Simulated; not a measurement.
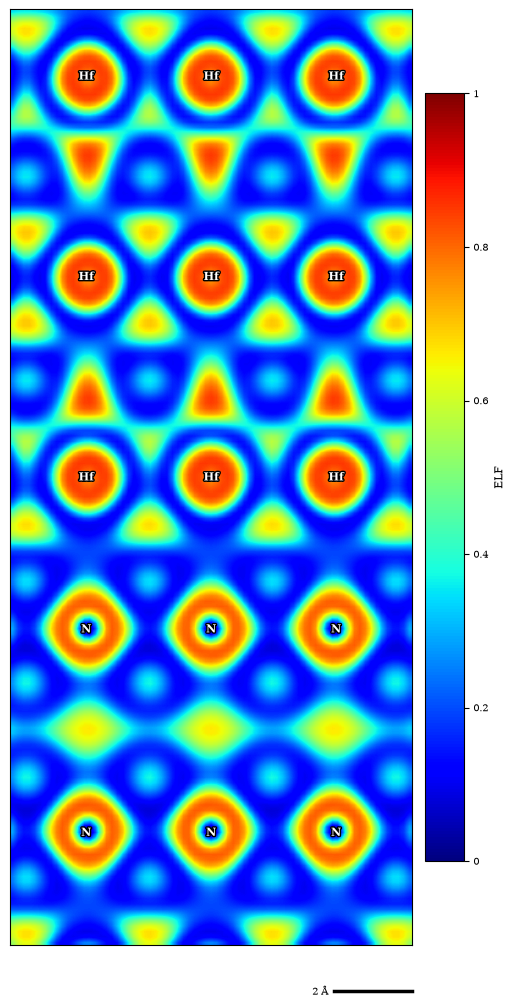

Hf3N2. Electron localisation function on the (100) plane of the conventional cell.

Space group R-3m; a structure from a database of computed crystals, not necessarily the ambient phase; computed pressure about 5 GPa in this cell.

Computed with an electronic-structure code, DFT PBE, scalar-relativistic, plane waves, PAW.

Describe what can be read from this map.

Answer. The plane passes through Hf and N nuclei.
Atoms just off the plane (Hf, 0.9 Å away and N, 0.9 Å away) can leave unmarked features too.
Hf–Hf (3.20 Å): the ELF is about 0.20 at the midpoint: no shared electron pair shows on this line.
The ELF has a maximum of about 0.85 in the space between the atoms, 1.9 Å from four Hf atoms, on no atom or two-centre bond.
The features right at Hf lie inside the PAW spheres, where the map follows smoothed inner orbitals and isn't to be read closely.

Does the calculation make it a metal, or give it a gap?

Answer. It has no gap at the Fermi level in this calculation.

The PBE single point behind this (5 atoms in its input) took 60 s (wall time) on one thread of Arm Neoverse V1, with a peak memory of 0.68 GiB. The command was `dft run input.yaml --threads 1 --pin off --max-ram 2560MiB --backend cpu --events-out ev --progress --plain --runs-dir out`. The host was shared, and the program was a development build.
